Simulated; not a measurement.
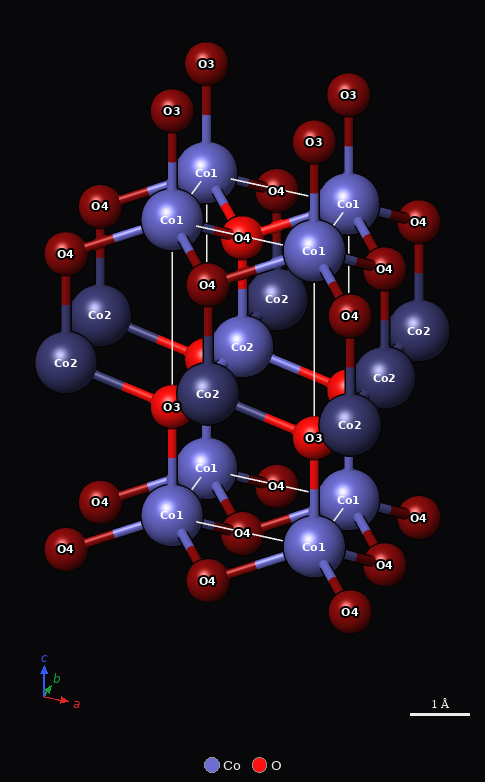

**Figure 1.** The input geometry of run 1 (ball-and-stick view of the cell of the calculation, seen slightly off an axis; neighbours outside the cell are drawn fainter; atoms are numbered from 1 in the order of the input). Near neighbours in the crystal (not all of them lie inside the picture): Co has 4 O at 1.92 to 1.97 Å; O has 4 Co at 1.92 to 1.97 Å.

# What a change does: single-point calculation on CoO

System: CoO (4 atoms in the cell).
Method of run 1: DFT PBE+U, scalar-relativistic, plane waves, PAW, Ueff = 3.32 eV on Co d, spin-polarised.

The structure derives from a Materials Project entry. Text and figures count atoms from 1; the logs count them from 0 in places.

### Input, run 1
```yaml
crystal:
  lattice:
    - [3.1976457435, 0.0, 0.0]
    - [-1.5988228718, 2.7692424462, 0.0]
    - [0.0, 0.0, 5.22870971]
  atoms:
    - { symbol: Co, position: [0.0, 0.0, 0.00347414], spin: -2.67 }
    - { symbol: Co, position: [0.33333333, 0.66666667, 0.50336241], spin: 2.67 }
    - { symbol: O, position: [0.0, 0.0, 0.37160885] }
    - { symbol: O, position: [0.33333333, 0.66666667, 0.8715556] }
basis:
  ecutwfc: 420
kpoints:
  mp_grid: { grid: [12, 12, 6] }
hamiltonian:
  xc: pbe
  hubbard: { sites: [{ species: Co, l: d, u_eff: 3.32 }] }
scf:
  occupations: { method: gaussian, width: 0.02 }
output:
  forces: true
  stress: true
  eigenvalues: true
  populations: true
magnetization:
  spin_polarized: true
```

Command:
```bash
dft run input.yaml --threads 1 --pin off --max-ram 2560MiB --backend cpu --events-out ev --progress --plain --runs-dir out
```

Hardware: 1 thread of AMD EPYC (Zen 5), 64 GiB of memory available, shared host.

### Output, shortened to warnings, some set-up lines, iterations and results (run 1)
```
Basis set: ecut = 420 eV, 917 PW (Γ), exchange–correlation on 48×48×72 points (8 copies of the dense FFT grid, shifted against one another)
Symmetry: 6 space group operations
k-points: 100 of 864 (time reversal used)
Initial density: superposition of atomic densities (chi_scale 0.1, normalization cell, long waves kept (reshape's long-wave potential 0.00 eV rms))
[...]
SCF iter   1: F=—  HF=-11384.676059 eV  |F-HF|=—  |Δ(HF+E_count)|=         —  Δρ=1.95e-1 (↑1.95e-1 ↓1.94e-1)  dr2=4.42e1  dr2_m=3.27e0  M=0.001 μB ∫|m|=3.403 μB  β_m=0.30  …
SCF iter   2: F=—  HF=-11380.685870 eV  |F-HF|=—  |Δ(HF+E_count)|=    3.99e0  Δρ=6.55e-2 (↑6.55e-2 ↓6.55e-2)  dr2=1.99e0  dr2_m=8.45e-1  M=-0.000 μB ∫|m|=5.294 μB  β_m=1.00  …
SCF iter   3: F=—  HF=-11381.080784 eV  |F-HF|=—  |Δ(HF+E_count)|=   3.95e-1  Δρ=3.48e-2 (↑3.48e-2 ↓3.48e-2)  dr2=1.03e0  dr2_m=3.02e-2  M=0.000 μB ∫|m|=5.366 μB  β_m=1.00  …
SCF iter   4: F=—  HF=-11382.157634 eV  |F-HF|=—  |Δ(HF+E_count)|=    1.08e0  Δρ=3.29e-2 (↑3.29e-2 ↓3.29e-2)  dr2=1.04e0  dr2_m=8.18e-3  M=0.000 μB ∫|m|=5.313 μB  β_m=0.30  …
SCF iter   5: F=—  HF=-11382.399784 eV  |F-HF|=—  |Δ(HF+E_count)|=   2.42e-1  Δρ=1.40e-2 (↑1.40e-2 ↓1.40e-2)  dr2=1.09e-1  dr2_m=2.55e-2  M=0.000 μB ∫|m|=5.471 μB  β_m=0.44  …
[... 11 lines ...]
SCF 1 converged in 16 iterations: F = -11383.115721 eV  dr2 = 7.84e-8
SCF iter   1: F=—  HF=-11383.115721 eV  |F-HF|=—  |Δ(HF+E_count)|=         —  Δρ=7.88e-6 (↑7.88e-6 ↓7.24e-6)  dr2=7.84e-8  dr2_m=2.07e-10  M=0.000 μB ∫|m|=5.589 μB  …
SCF iter   2: F=—  HF=-11383.106782 eV  |F-HF|=—  |Δ(HF+E_count)|=   8.94e-3  Δρ=1.14e-3 (↑1.14e-3 ↓1.13e-3)  dr2=1.02e-3  dr2_m=1.13e-4  M=0.000 μB ∫|m|=5.587 μB  …
SCF iter   3: F=—  HF=-11383.115777 eV  |F-HF|=—  |Δ(HF+E_count)|=   8.99e-3  Δρ=5.69e-4 (↑5.60e-4 ↓5.69e-4)  dr2=3.32e-4  dr2_m=6.33e-6  M=0.000 μB ∫|m|=5.588 μB  …
SCF iter   4: F=—  HF=-11383.115718 eV  |F-HF|=—  |Δ(HF+E_count)|=   5.96e-5  Δρ=3.31e-5 (↑3.28e-5 ↓3.31e-5)  dr2=8.26e-7  dr2_m=7.73e-8  M=0.000 μB ∫|m|=5.589 μB  …
an SCF along what the orbitals of the run's state read of its open shells (or to have them read: on a GPU, or by another smearing), with 3 of the crystal's symmetry operations given up (152 k-points in place of 100), reached no lower state that the run goes on to. This is no proof of a minimum
SCF converged after 16 iterations
an eigenvalue changed by more than its tolerance at an iteration that met the thresholds in force, so the SCF went on 2 times, its first undamped step at iteration 15: the last check found none over its tolerance
Magnetization: 0.0000 μB (23.0000 up, 23.0000 down)
Absolute magnetization: 5.5848 μB (∫|ρ↑−ρ↓|, with the PAW one-centre terms)
Spin contamination: 2.9182 ħ² per cell (⟨S²⟩ above its minimum at these occupations)
Per-site moments (μB) at R_I (Å): [(-2.367883950965649, 0.7940086822655766), (2.368092363427678, 0.7941348144299109), (0.09980532133074992, 0.7940086822655766), (-0.09984173391689774, 0.7941348144299109)]
Free energy (F): -11383.115721 eV
Harris-Foulkes:  -11383.115721 eV  (|F-HF|=7.81e-8)
Internal energy: -11383.115721 eV  (E = F + TS)
E sigma→0 (E₀):  -11383.115721 eV
Fermi energy:    10.832141 eV
--- Per-component energies (eV) ---
  E_band       = -761.472466
  E_kinetic    = 1238.449630
  E_local      = -7800.033568  (includes V_loc(G=0)·N_el)
  E_nonlocal   = 1027.540590
  E_hartree    = 3220.169816
  E_xc         = -457.889987
  E_vxc        = -588.292985  (∫ρ·V_xc dr)
  E_hubbard    = 1.310097  (on-site DFT+U / exact-exchange correction)
  E_vhub       = -21.695616  (the Hubbard potential's part of the band-sum identity)
  E_paw        = -3354.350744  (= ΣΔE_a)
  E_vpaw       = -1057.768128  (= ΣTr[D̂ρ^β])
  E_aug_tail   = 0.005243  (compensation charges beyond the density's cutoff)
  E_ewald      = -5258.316798
  E_smearing   = -0.000000  (= −TS)
  E_closure    = -0.000000  (closes the sum)
  Σ components = -11383.115721   (vs F -11383.115721, Δ=0.00e0)
--- Forces (eV/Å), atoms counted from 1 ---
  atom   1  Co     0.00000000     0.00000000    -0.12813299
  atom   2  Co     0.00000000    -0.00000000    -0.11850791
  atom   3  O     -0.00000000    -0.00000000     0.12243590
  atom   4  O     -0.00000000     0.00000000     0.12416456
  max |Σ_I F_I| component: 4.04e-5 eV/Å
--- Stress (GPa, compression-positive) ---
        9.516646      -0.000000      -0.000000
       -0.000000       9.516646       0.000000
       -0.000000       0.000000      10.141074
  P = ⅓ Tr σ = 9.7248 GPa (97.248 kbar)
Occupation matrices written to [file]
--- Löwdin populations: 4 sites ---
  site symbol       q [e]    m [muB]
     0     Co     15.8362    -2.5860
     1     Co     15.8361     2.5860
     2      O      7.0258     0.1541
     3      O      7.0258    -0.1542
[...]
```

The input of run 2 differs as follows (lines with − go, lines with + come):
```diff
-    - [3.1976457435, 0.0, 0.0]
-    - [-1.5988228718, 2.7692424462, 0.0]
-    - [0.0, 0.0, 5.22870971]
+    - [3.3519669689, 0.0, 0.0]
+    - [-1.6759834845, 2.9028885477, 0.0]
+    - [0.0, 0.0, 5.3922464758]
-    - { symbol: Co, position: [0.0, 0.0, 0.00347414], spin: -2.67 }
-    - { symbol: Co, position: [0.33333333, 0.66666667, 0.50336241], spin: 2.67 }
-    - { symbol: O, position: [0.0, 0.0, 0.37160885] }
-    - { symbol: O, position: [0.33333333, 0.66666667, 0.8715556] }
+    - { symbol: Co, position: [0.0, 0.0, 0.0003591066], spin: -2.67 }
+    - { symbol: Co, position: [0.3333333333, 0.6666666667, 0.500359097], spin: 2.67 }
+    - { symbol: O, position: [0.0, 0.0, 0.3746413977] }
+    - { symbol: O, position: [0.3333333333, 0.6666666667, 0.8746413987] }
+  xc_grid: 3
+  n_extra_bands: 32
-  populations: true
```

Predict how the results change.

With the same functional and potentials, run 2 lies 7.7 meV per atom lower (other lines of the input change too). The pressure goes from 9.72 to −6.60 GPa. The largest force goes from 0.128 to 0.006 eV/Å. The volume per atom goes from 11.58 to 13.12 Å³. The plane waves at Γ go from 917 to 1039.

### Output, shortened to warnings, some set-up lines, iterations and results (run 2)
```
Basis set: ecut = 420 eV, 1039 PW (Γ), exchange–correlation on 72×72×120 points (27 copies of the dense FFT grid, shifted against one another)
Symmetry: 6 space group operations
k-points: 100 of 864 (time reversal used)
Initial density: superposition of atomic densities (chi_scale 0.1, normalization cell, long waves kept (reshape's long-wave potential 0.00 eV rms))
[...]
SCF iter   1: F=—  HF=-11385.563250 eV  |F-HF|=—  |Δ(HF+E_count)|=         —  Δρ=2.29e-1 (↑2.29e-1 ↓2.29e-1)  dr2=6.98e1  dr2_m=5.83e0  M=-0.000 μB ∫|m|=2.819 μB  β_m=0.30  …
SCF iter   2: F=—  HF=-11380.821605 eV  |F-HF|=—  |Δ(HF+E_count)|=    4.74e0  Δρ=9.05e-2 (↑9.05e-2 ↓9.05e-2)  dr2=5.23e0  dr2_m=1.59e0  M=-0.000 μB ∫|m|=5.519 μB  β_m=1.00  …
SCF iter   3: F=—  HF=-11380.731392 eV  |F-HF|=—  |Δ(HF+E_count)|=   9.02e-2  Δρ=4.10e-2 (↑4.10e-2 ↓4.10e-2)  dr2=1.60e0  dr2_m=4.36e-2  M=0.000 μB ∫|m|=5.549 μB  β_m=1.00  …
SCF iter   4: F=—  HF=-11382.271482 eV  |F-HF|=—  |Δ(HF+E_count)|=    1.54e0  Δρ=4.58e-2 (↑4.58e-2 ↓4.58e-2)  dr2=2.71e0  dr2_m=6.15e-2  M=0.000 μB ∫|m|=5.351 μB  β_m=0.30  …
SCF iter   5: F=—  HF=-11382.287756 eV  |F-HF|=—  |Δ(HF+E_count)|=   1.63e-2  Δρ=1.00e-2 (↑1.00e-2 ↓1.00e-2)  dr2=7.99e-2  dr2_m=1.68e-2  M=0.000 μB ∫|m|=5.593 μB  β_m=0.35  …
[... 10 lines ...]
SCF 1 converged in 15 iterations: F = -11383.146489 eV  dr2 = 3.00e-8
SCF iter   1: F=—  HF=-11383.146489 eV  |F-HF|=—  |Δ(HF+E_count)|=         —  Δρ=5.09e-6 (↑5.09e-6 ↓3.93e-6)  dr2=3.00e-8  dr2_m=3.90e-10  M=0.000 μB ∫|m|=5.691 μB  …
SCF iter   2: F=—  HF=-11383.146490 eV  |F-HF|=—  |Δ(HF+E_count)|=   6.00e-8  Δρ=1.43e-5 (↑1.43e-5 ↓1.10e-5)  dr2=2.37e-7  dr2_m=2.22e-9  M=0.000 μB ∫|m|=5.691 μB  β_m=0.30  …
SCF iter   3: F=-11383.146489 eV  HF=-11383.146489 eV  |F-HF|=2.13e-10  |Δ(HF+E_count)|=   5.28e-8  Δρ=7.04e-7 (↑6.92e-7 ↓7.04e-7)  dr2=4.75e-10  dr2_m=2.98e-11  M=0.000 μB …
SCF 2 converged in 3 iterations: F = -11383.146489 eV  dr2 = 4.75e-10
SCF converged after 15 iterations
Magnetization: 0.0000 μB (23.0000 up, 23.0000 down)
Absolute magnetization: 5.6866 μB (∫|ρ↑−ρ↓|, with the PAW one-centre terms)
Spin contamination: 2.9554 ħ² per cell (⟨S²⟩ above its minimum at these occupations)
Per-site moments (μB) at R_I (Å): [(-2.4664912541656903, 0.8325167256195591), (2.4664872974048935, 0.8325167491971568), (0.08769801884799987, 0.8325167256195591), (-0.08769126142913349, 0.8325167491971568)]
Free energy (F): -11383.146489 eV
Harris-Foulkes:  -11383.146489 eV  (|F-HF|=1.01e-8)
Internal energy: -11383.146489 eV  (E = F + TS)
E sigma→0 (E₀):  -11383.146489 eV
Fermi energy:    8.709688 eV
--- Per-component energies (eV) ---
  E_band       = -842.494615
  E_kinetic    = 1229.196918
  E_local      = -8142.105293  (includes V_loc(G=0)·N_el)
  E_nonlocal   = 1026.276986
  E_hartree    = 3353.028832
  E_xc         = -455.190112
  E_vxc        = -584.528028  (∫ρ·V_xc dr)
  E_hubbard    = 1.097460  (on-site DFT+U / exact-exchange correction)
  E_vhub       = -22.001656  (the Hubbard potential's part of the band-sum identity)
  E_paw        = -3352.845001  (= ΣΔE_a)
  E_vpaw       = -1055.401026  (= ΣTr[D̂ρ^β])
  E_aug_tail   = 0.005058  (compensation charges beyond the density's cutoff)
  E_ewald      = -5042.611337
  E_smearing   = -0.000000  (= −TS)
  E_closure    = -0.000000  (closes the sum)
  Σ components = -11383.146489   (vs F -11383.146489, Δ=0.00e0)
--- Forces (eV/Å), atoms counted from 1 ---
  atom   1  Co     0.00000000    -0.00000000    -0.00629336
  atom   2  Co     0.00000000     0.00000000    -0.00623069
  atom   3  O      0.00000000    -0.00000000     0.00625964
  atom   4  O      0.00000000     0.00000000     0.00624586
  max |Σ_I F_I| component: 1.85e-5 eV/Å
--- Stress (GPa, compression-positive) ---
       -6.576106      -0.000000      -0.000000
       -0.000000      -6.576106       0.000000
       -0.000000       0.000000      -6.657818
  P = ⅓ Tr σ = -6.6033 GPa (-66.033 kbar)
Occupation matrices written to [file]
```

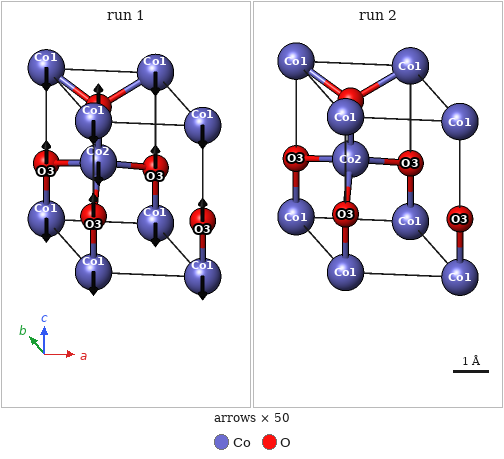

**Figure 2.** The two input geometries at one scale (ball-and-stick view of the cell of the calculation, seen at an oblique angle). The black arrows on the first give the shifts of the atoms relative to the cell, with their mean removed, magnified 50 times. The largest moves relative to the cell, 0.017 Å, are those of Co and O atoms. By element the largest moves are Co 0.017 Å, O 0.017 Å. (The mean shift of all atoms is removed.) The drawn cell changes as follows: a = b 3.198 → 3.352 Å (+4.8 %), c 5.229 → 5.392 Å (+3.1 %); the volume changes by +13.3 %. Among the contacts that change: Co–O 1.925 → 2.018 Å, Co–O 1.971 → 2.051 Å.

### The two runs side by side

| quantity | run 1 | run 2 |
| --- | --- | --- |
| outcome | converged | converged |
| free energy per atom (eV) | −2845.7789 | −2845.7866 |
| gap on the mesh (eV) | 1.13 | 1.11 |
| net moment of the cell (μB) | 0.00 | 0.00 |
| absolute moment of the cell (μB) | 5.58 | 5.69 |
| pressure (GPa) | 9.72 | −6.60 |
| volume per atom (Å³) | 11.58 | 13.12 |
| largest force (eV/Å) | 0.128 | 0.006 |
| irreducible k-points | 100 | 100 |
| plane waves at Γ | 917 | 1039 |
| wall time (shared host) | 39 s | 30 s |

For run 1: The electronic state found may not be the lowest one. The cell is under a pressure of 9.7 GPa at this level, so it is not at its volume of zero pressure. For run 2: Warnings: the search outside the symmetry group is no proof of a minimum. The cell is under a tension of 6.6 GPa at this level, so it is not at its volume of zero pressure.
